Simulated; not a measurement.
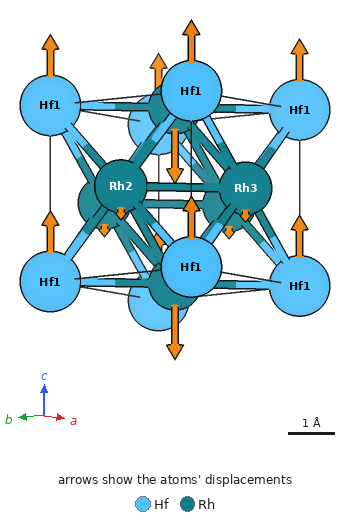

The lowest optical mode of solid HfRh$_{3}$ at 0.98 times its rest volume, space group Pm-3m (No. 221), at the zone centre. Displacements are drawn as orange arrows; their common scale and sign are arbitrary. The picture is a ball-and-stick view of the cell of the calculation, seen from a free direction.

Theory: DFT PBEsol, scalar-relativistic, plane waves, PAW. Settings: plane-wave cutoff 420 eV; k-point mesh 12 × 12 × 12; occupations fermi dirac; smearing width 0.15 eV; no spin polarisation.

The frequencies depend somewhat on the k-mesh and the smearing.

**Is the structure stable against all modes at this point?**

Yes: this softest mode has a real frequency, and so have all others here. That speaks for this wave vector alone: the rest of the zone wasn't checked in this run. This is the T₁u mode (triply degenerate; one member of the set is drawn) at 141 cm⁻¹, the lowest optical level, infrared-active by symmetry. All motion is along c; the kinetic energy is shared as Hf 53 %, Rh 47 %. The crystal is a metal, so free carriers screen the infrared response.

A run of the PBEsol phonon calculation behind this needed 14 min of wall time on one thread of Arm Neoverse V1, with a peak memory of 2.1 GiB. Command: `dft run input.yaml --threads 1 --pin off --max-ram 3072MiB --backend cpu --events-out ev --progress --plain --runs-dir out`. The host was shared, and the program was a development build.
